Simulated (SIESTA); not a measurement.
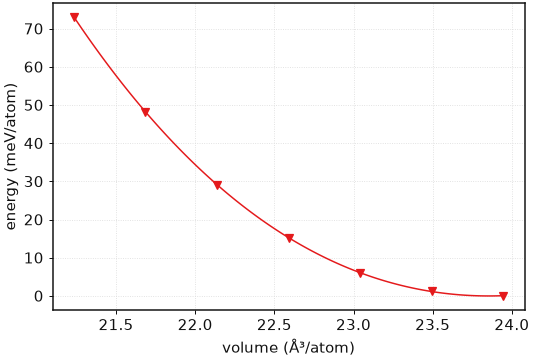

The figure shows the energy against volume for GaAs, space group F-43m (No. 216).

The given structure:
```xyz
2
Lattice="0.0000 2.8268 2.8268 2.8268 0.0000 2.8268 2.8268 2.8268 0.0000" Properties=species:S:1:pos:R:3 pbc="T T T"
As    4.2403    4.2403    4.2403
Ga    0.0000    0.0000    0.0000
```

Computed with SIESTA 5.4.2: DFT in numerical atomic orbitals with pseudopotentials, no spin polarisation; energies at scaled volumes of the given cell, shape and fractions fixed, counted from the fit's minimum, third-order Birch-Murnaghan fit. Level: PBE.

- k mesh: 8×8×8
- occupations: Fermi–Dirac
- smearing width: 0.05 eV
- potentials: PseudoDojo 0.4 standard, converted to PSML, two zetas on semicore shells
- program settings: basis DZP, mesh cutoff 800 Ry

This calculation gives: equilibrium volume 23.85 Å³/atom and bulk modulus 66.4 GPa.

Now As is replaced by P on all its sites, which gives GaP in the same structure. What happens?

The equilibrium volume falls from 23.85 to 21.00 Å³/atom (−12 %) and the bulk modulus rises from 66.4 to 76.4 GPa (+15 %).

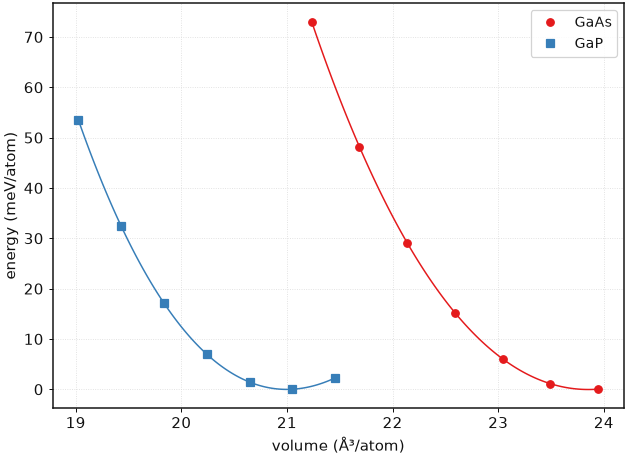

The two results together.

For GaAs, limits of the calculation: the fit and the printed pressures may not fully agree, or the minimum may lie near the end of the range; mulliken charges mean little with such far-reaching orbitals.

For GaP, limits of the calculation: mulliken charges mean little with such far-reaching orbitals.

V0 and the bulk modulus come from third-order Birch–Murnaghan fits.

Of two timed runs behind this (PBE equation of state; inputs of 2 atoms), the shorter took 6.4 min of wall time and the longer 35 min, on one thread of Arm Neoverse V2 or Intel Xeon at 2.5 GHz (Skylake/Cascade Lake). The hosts were shared, so the times are rough.
